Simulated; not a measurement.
A series of calculations on AlP

### Relaxation

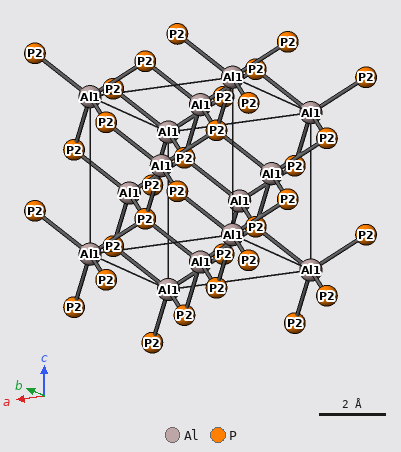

This is the input geometry for a relaxation of solid AlP (set up in F-43m). Style: ball-and-stick. Shown: the conventional cell (4 times the calculation's cell), from a free direction. Lengths and directions refer to the drawn axes.

Case: relaxed at 60 GPa.

All numbers below come from an electronic-structure code, DFT PBEsol, scalar-relativistic, plane waves, PAW.

The input:
```yaml
crystal:
  lattice:
    - [0.0, 2.47413086, 2.47413086]
    - [2.47413086, 0.0, 2.47413086]
    - [2.47413086, 2.47413086, 0.0]
  atoms:
    - { symbol: Al, position: [0.0, 0.0, 0.0] }
    - { symbol: P, position: [0.75, 0.75, 0.75] }
basis:
  ecutwfc: 420
kpoints:
  mp_grid: { grid: [10, 10, 10] }
hamiltonian:
  xc: pbesol
scf:
  occupations: { method: gaussian, width: 0.02 }
output:
  forces: true
  stress: true
  eigenvalues: true
relax:
  adjacent_minimum: "off"
  f_tol: 0.008
  max_steps: 50
  cell: { stress_tol: 0.08, p_target: 60.0 }
```

Run as
```bash
dft run input.yaml --threads 1 --pin off --max-ram 2560MiB --backend cpu --events-out ev --progress --plain --runs-dir out
```

### What does the optimiser find from here?

Over 3 accepted moves (4 points after the start) the energy rises by 0.453 eV per cell of the calculation. With the target pressure of 60 GPa, the enthalpy E + pV changes by −53.8 meV per cell of the calculation. All forces vanish by symmetry, so only the cell relaxes. Pressure: 47.68 GPa at the start and 59.97 GPa at the end. At 1 point the geometry stayed and the basis and grid were re-selected for the new cell (energy shift of 0.4 meV per cell of the calculation at most each time). No atom moves by more than 0.005 Å relative to the cell. The drawn cell changes as follows: a = b = c 4.948 → 4.873 Å (−1.5 %); the volume changes by −4.5 %. Among the contacts that change: Al1–P2 2.143 → 2.110 Å. The space group stays F-43m (No. 216).

After the run, drawn alike:

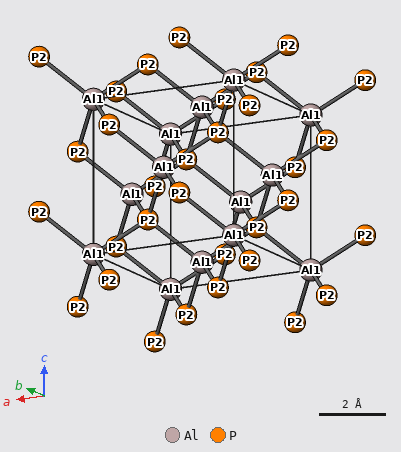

### A change

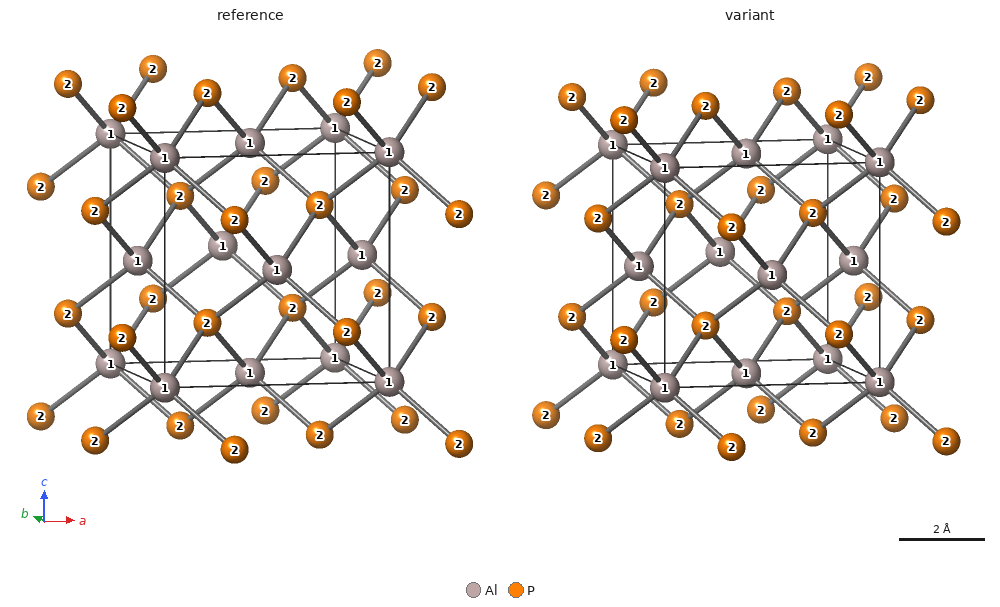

Left: a crystal of AlP (set up in F-43m). Right: the same structure after one change, at the same scale. A ball-and-stick model of the conventional cell (4 times the calculation's cell), seen slightly off an axis. Lengths and directions refer to the drawn axes.

The calculation used an electronic-structure code, DFT PBEsol, scalar-relativistic, plane waves, PAW. Settings: plane-wave cutoff 420 eV; occupations gaussian; smearing width 0.02 eV; no spin polarisation. The k-mesh is chosen for each cell (8×8×8, 10×10×10).

The crystal is put under a hydrostatic pressure of 15 GPa. Cell and atoms are relaxed at that pressure.

What does the change do?

It costs 106 meV per atom. (The two runs use different k-meshes.) The pressure goes from 0.0 to 15.1 GPa. The volume changes by −12.4 %, with a = b = c 5.471 → 5.234 Å (−4.3 %). No atom moves by more than 0.005 Å relative to the cell. Among the bonded contacts that change: Al–P 2.369 → 2.266 Å. The space group stays F-43m (No. 216).

### Series

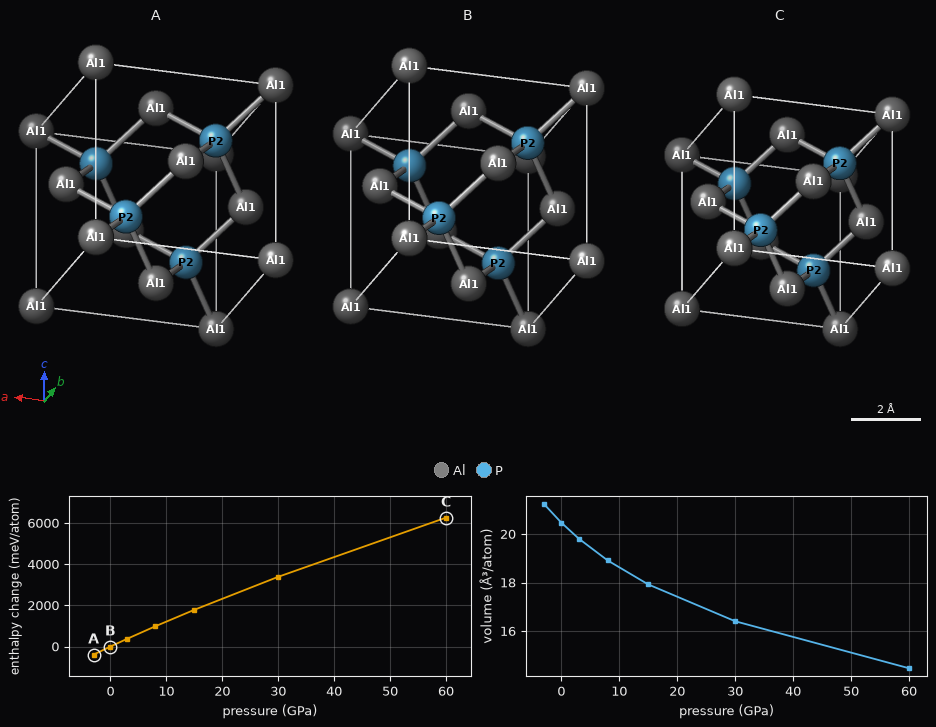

Members of a series of calculations on a crystal of AlP (set up in F-43m), marked on the first curve. Style: ball-and-stick. Shown: the conventional cell (4 times the calculation's cell), from a free direction. Lengths and directions refer to the drawn axes.

The calculation used DFT PBEsol, scalar-relativistic, plane waves, PAW. Set-up: plane-wave cutoff 420 eV; occupations gaussian; smearing width 0.02 eV; no spin polarisation. The k-mesh is chosen for each cell (8×8×8, 10×10×10).

Describe the series.

The structure is relaxed at several pressures. A (pressure −3.0 GPa): enthalpy change −390 meV/atom, volume 21.24 Å³ per atom. B (pressure 0.0 GPa): enthalpy change 0.0 meV/atom, volume 20.47 Å³ per atom. C (pressure 60.0 GPa): enthalpy change 6262 meV/atom, volume 14.47 Å³ per atom. The rest compares A with C. The volume changes by −31.9 %, with a = b = c 5.539 → 4.873 Å (−12.0 %). Among the bonded contacts that change: Al–P 2.398 → 2.110 Å.

Timing: 6 of the runs behind this (inputs of 2 atoms) needed 2.5 to 4.6 s of wall time each (median 3.4 s), on one thread of Intel Xeon 6975P-C (Granite Rapids). The hosts were shared, so the times are rough. The program was a development build.
